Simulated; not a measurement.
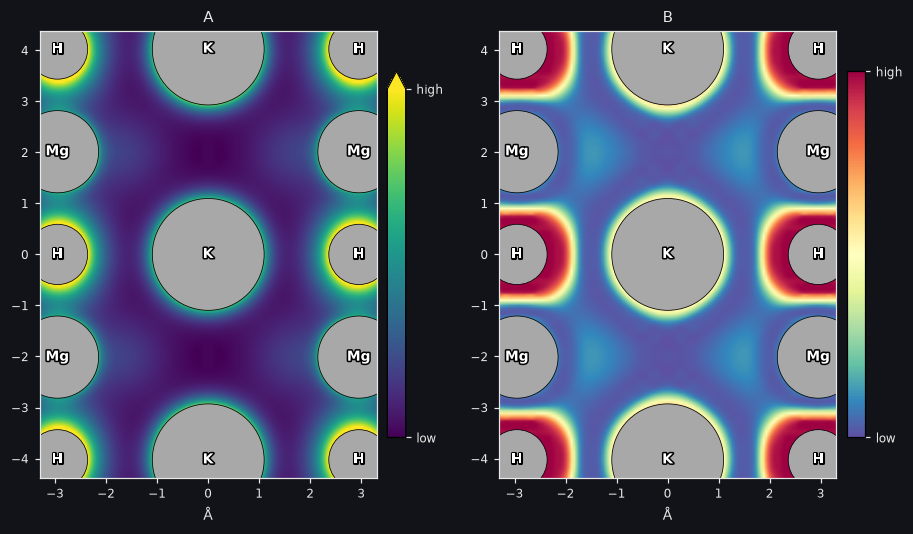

KMgH3: 2 fields on the (100) plane of the conventional cell, with unlabelled colour scales. Grey discs cover the atomic cores.

Space group Cmmm; changed on purpose from its base cell (strain +0.0750 x Voigt [0, 0, 0, 0, 0, 1], atoms carried along).

Method: DFT r2SCAN, scalar-relativistic, plane waves, PAW.

Input

```
crystal:
  lattice:
    - [4.025, 0.1509375, 0.0]
    - [0.1509375, 4.025, 0.0]
    - [0.0, 0.0, 4.025]
  atoms:
    - { symbol: K, position: [0.0, 0.0, 0.0] }
    - { symbol: Mg, position: [0.5, 0.5, 0.5] }
    - { symbol: H, position: [0.0, 0.5, 0.5] }
    - { symbol: H, position: [0.5, 0.0, 0.5] }
    - { symbol: H, position: [0.5, 0.5, 0.0] }
basis:
  ecutwfc: 500
kpoints:
  mp_grid: { grid: [6, 6, 6] }
hamiltonian:
  xc: r2scan
scf:
  occupations: { method: gaussian, width: 0.05 }
output:
  forces: true
  stress: true
  eigenvalues: true
  write_density: true
  write_potential: true
  elf: true
  volumetric_format: npy
```

Command:

```sh
dft run input.yaml --threads 1 --pin off --max-ram 2560MiB --backend cpu --events-out ev --progress --plain --runs-dir out
```

Below, planes, directions and counts refer to the conventional cell (a = 5.48 Å, b = 5.91 Å, c = 4.03 Å, α = 90.00°, β = 90.00°, γ = 90.00°).

**Which field does each panel show? The fields are: electron localisation function and valence pseudo-density.**

Panel A: valence pseudo-density. Panel B: electron localisation function. From the grid: Mg–H (2.01 Å): ρ is about 0.18 e/Å³ halfway; the ELF climbs to about 1 towards the hydrogen: an ionic contact to a hydride ion. K–H (2.95 Å): ρ at the midpoint is about 0.06 e/Å³; the ELF climbs to about 1 towards the hydrogen.

Time and hardware: the r2SCAN single point behind this (5 atoms in its input) took 9.5 s of wall time on one thread of Arm Neoverse V1, with a peak memory of 0.45 GiB. The host was shared, and the program was a development build.
